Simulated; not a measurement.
YAs (space group Fm-3m, No. 225): the end point of a relaxation with DFT, PBE, all-electron LAPW, scalar-relativistic.

```
CELL_PARAMETERS angstrom
5.82585 0.00000 0.00000
0.00000 5.82585 0.00000
0.00000 0.00000 5.82585
ATOMIC_POSITIONS crystal
Y 0.50000 0.00000 0.00000
As 0.00000 0.00000 0.00000
Y 0.50000 0.50000 0.50000
As 0.00000 0.50000 0.50000
Y 0.00000 0.00000 0.50000
As 0.50000 0.00000 0.50000
Y 0.00000 0.50000 0.00000
As 0.50000 0.50000 0.00000
```

Bonds are taken as As–Y below 3.3 Å. Atoms with one bond or none are removed and atoms with two bonds are replaced by edges, until no such atom is left.

Derive the underlying net.

The result is a uninodal 6-connected, three-periodic net: Y and As are 6-connected nodes. It is the pcu net, known from NaCl, ReO3 and the B-X framework of perovskite. It is a single net, without interpenetration.

```json
{"node": "Y and As", "links": "6", "point symbol": "4^12.6^3", "coordination sequence": "6 18 38 66 102 146"}
```

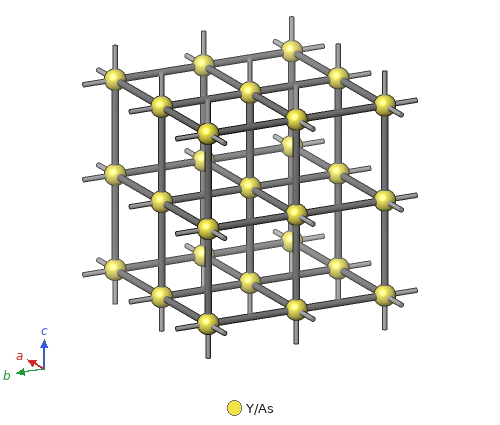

Nodes are coloured by topological kind. Edges to nodes outside the piece are drawn as stubs.

Time and hardware: the run behind this (2 atoms in its input) took 29 s of wall time on one thread of Arm Neoverse V1. The command was `dft run input.yaml --threads 1 --pin off --max-ram 2048MiB --backend cpu --events-out ev --progress --plain --runs-dir out`. The host was shared, so the time is rough. The program was a development build.
